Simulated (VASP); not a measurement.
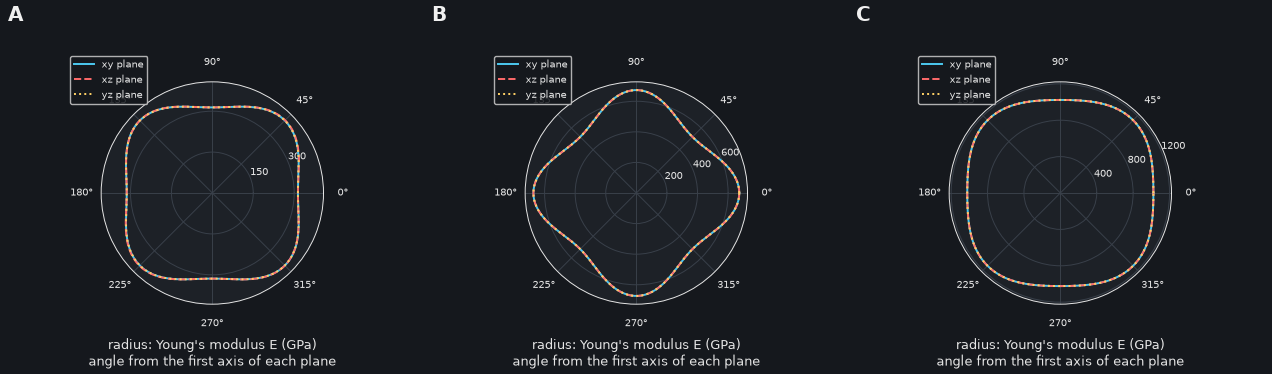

Each panel shows the Young's modulus as a function of direction in the xy, xz and yz planes for one of these solids: BP, F-43m (No. 216), 11.7 Å³/atom; C, Fd-3m (No. 227), 5.7 Å³/atom; NbC, Fm-3m (No. 225), 11.3 Å³/atom.

Calculation (VASP 6.6.1): plane-wave DFT, no spin polarisation; elastic constants in Voigt order on the axes of the given cell. Level: PBE.

### Match the panels to the solids.

A is BP (E along x, y, z: 314, 314, 314 GPa); B is NbC (E along x, y, z: 673, 673, 673 GPa); C is C (E along x, y, z: 1020, 1020, 1020 GPa).

Time and hardware: 3 timed runs behind this (inputs of 2 atoms) needed 3.4 to 17 min of wall time each, on one MPI rank of various AMD EPYC and Intel Xeon processors. The hosts were shared, so the times are rough.
